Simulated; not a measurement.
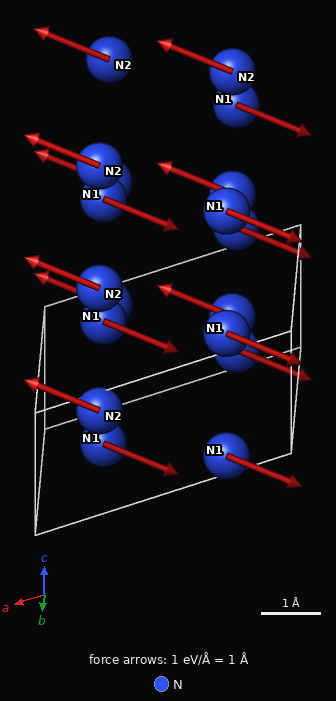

A changed version of a symmetric starting cell of N (made from another compound by putting N in place of Bi), with the computed forces as red arrows. Besides, all lengths are scaled by +1.8 % (volume +5.5 %). The picture is a ball-and-stick view of the conventional cell (2 times the calculation's cell), repeated 1 × 1 × 3 with one cell outlined, seen from a free direction. Lengths and directions refer to the drawn axes.

These are results of an electronic-structure code, DFT PBE, scalar-relativistic, plane waves, PAW, not measurements. Settings: plane-wave cutoff 420 eV; k-point mesh 14 × 14 × 20; occupations gaussian; smearing width 0.1 eV; no spin polarisation.

Where do the forces point?

Answer. The atoms keep their fractional coordinates. No relaxation follows. The starting cell wasn't computed here and needn't be at equilibrium, so the pressure needn't be due to the change alone. The space group stays C2/m (No. 12). The pressure is −36.1 GPa (not all of it need come from the change, since the unchanged cell can be under pressure at this level too). The principal stresses (compression positive) are −31.1 GPa along [1 0 −2], −38.4 GPa along b, −38.8 GPa along [1 0 2]. The largest forces, 1.4 eV/Å, act on N1 and N2; on N1 it points along [−2 0 −3].

Time and hardware: the PBE single point behind this (2 atoms in its input) took 26 s on one thread (processor not recorded). The program was a development build.
